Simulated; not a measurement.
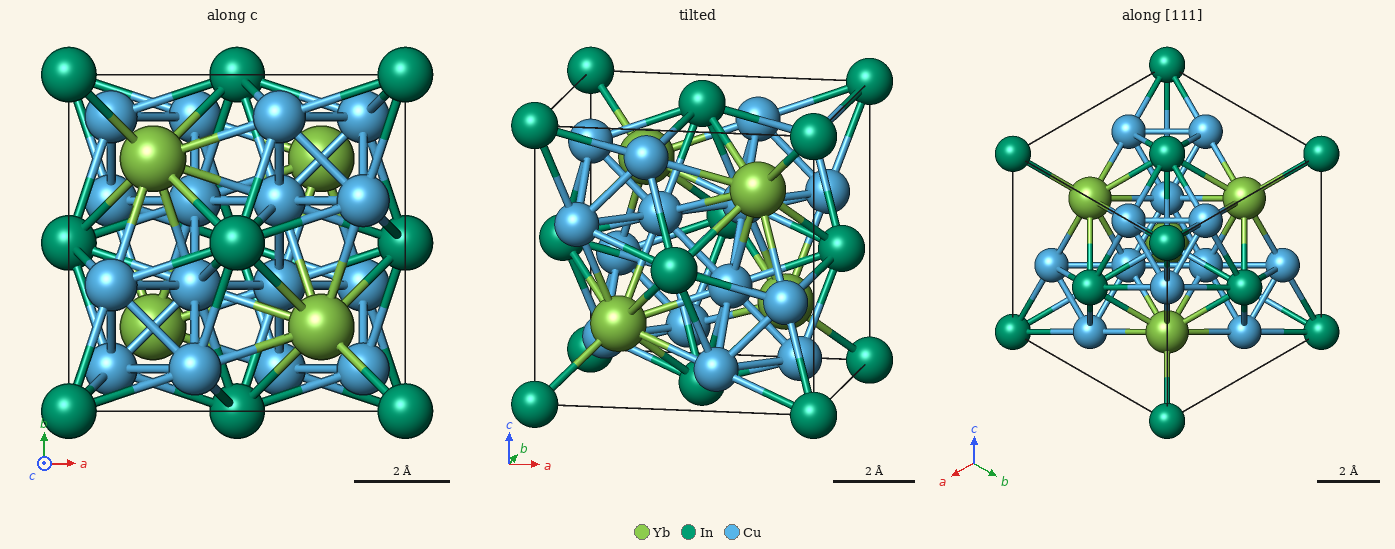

View along the c axis, slightly off an axis and along [111], drawn as a ball-and-stick model. Thin lines show the conventional unit cell, with boundary atoms drawn in all their periodic places.

Edges and angles: a = 7.108 Å, b = 7.108 Å, c = 7.108 Å, α = 90.00°, β = 90.00°, γ = 90.00°.

What composition does the cell have?

YbInCu₄. The cell holds 4 Yb, 4 In, 16 Cu, counting shared atoms by their share.

Identify the Bravais lattice.

Face-centred cubic.

What surrounds each Cu atom?

Six Cu, three Yb and three In (about 2.5 Å to Cu, 2.9 Å to Yb, 2.9 Å to In).

In how many dimensions do the bonds extend?

The bonds build a three-dimensional framework.

Starting structure: a structure as deposited in the Crystallography Open Database. Earlier steps of the study, as a rule a relaxation of our own, may have changed the cell and positions, so they can lie some per cent off the listed ones. It went into a calculation with the program.

Run time: the PBEsol single point behind this (24 atoms in its input) needed 5.4 s of wall time on 8 threads of Intel Xeon 6975P-C (Granite Rapids), with a peak memory of 2.1 GiB. The host was shared, so the time is rough. The program was a development build.
